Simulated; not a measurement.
TiAl

```cif
data_structure
_symmetry_space_group_name_H-M 'P 1'
_symmetry_Int_Tables_number 1
_cell_length_a 3.1565
_cell_length_b 4.4639
_cell_length_c 8.9395
_cell_angle_alpha 92.384
_cell_angle_beta 91.685
_cell_angle_gamma 90.000
_cell_volume 125.80
loop_
_atom_site_label
_atom_site_type_symbol
_atom_site_fract_x
_atom_site_fract_y
_atom_site_fract_z
_atom_site_occupancy
Ti1 Ti 0.51041 0.76041 0.62500 1
Ti2 Ti 0.48959 0.23959 0.37500 1
Ti3 Ti 0.46876 0.71876 0.12500 1
Ti4 Ti 0.53124 0.28124 0.87500 1
Al1 Al 0.03124 0.78124 0.87500 1
Al2 Al 0.01041 0.26041 0.62500 1
Al3 Al 0.98959 0.73959 0.37500 1
Al4 Al 0.96876 0.21876 0.12500 1
```

Space group P-1; a cell that goes back to a database of computed crystals (as listed there, or changed since), not necessarily the ambient phase; not relaxed (largest force 0.4 eV/Å); computed without spin polarisation.

The calculation used DFT PBEsol, scalar-relativistic, plane waves, PAW.

In a PAW calculation such maps are meaningful between the atoms, not at the nuclei.

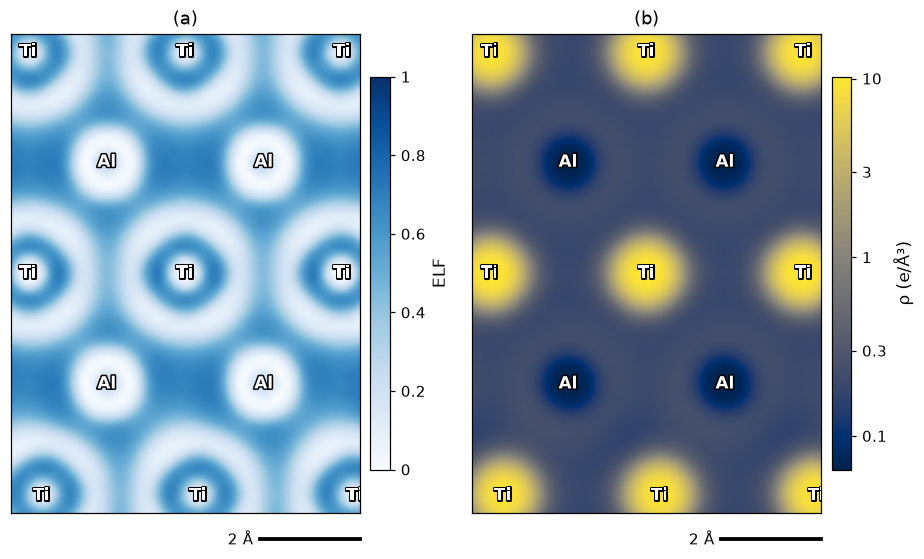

Figure 1. (a) electron localisation function; (b) valence electron density on the (010) plane of the conventional cell.

### Interpret the plot.

- Atoms in the plane: Ti and Al.
- Ti–Al (2.62 Å): ρ is about 0.24 e/Å³ halfway; the ELF is about 0.30 at the midpoint: no localised pair shows between them.
- Ti–Al (2.73 Å): the density is about 0.2 e/Å³ at the midpoint; the ELF is about 0.25 at the midpoint (no shared electron pair shows on this line).
- Ti–Al (2.92 Å): ρ at the midpoint is about 0.18 e/Å³; the ELF is about 0.30 at the midpoint.
- Between the atoms the lowest density in this plane is 0.17 e/Å³.
- The features right at Ti lie inside the PAW spheres, where the map follows smoothed inner orbitals and isn't to be read closely.

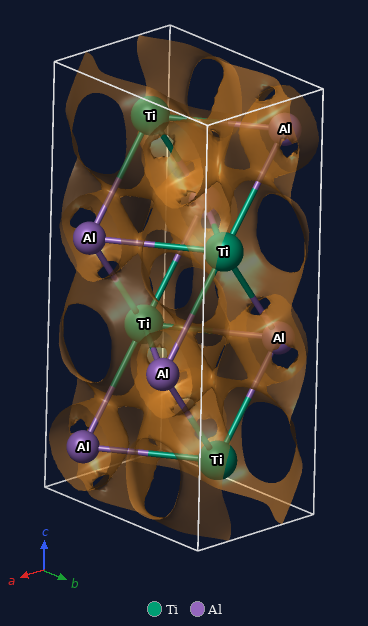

Figure 2. Isosurface of the ELF at 0.55 (orange), seen at an oblique angle. Core shells and regions of very low density are left out. Sticks mark near contacts.

### Describe the localisation domains.

The ELF exceeds this value in one network that runs through the whole crystal, counted in one cell of 8 atoms. Regions shared between cells count once. Along the contacts the grid gives the following. Ti–Ti (2.92 Å): the ELF is about 0.40 at the midpoint.

### Metal or insulator at this level of theory?

It is metallic or semimetallic at this level of theory: no gap opens.

Timing: the PBEsol single point behind this (8 atoms in its input) took 2.6 min of wall time on 2 threads of Arm Neoverse V1, with a peak memory of 2.5 GiB. Launch command: `dft run input.yaml --threads 2 --pin off --max-ram 5120MiB --backend cpu --events-out ev --progress --plain --runs-dir out`. The host was shared with other jobs. The program was a development build.
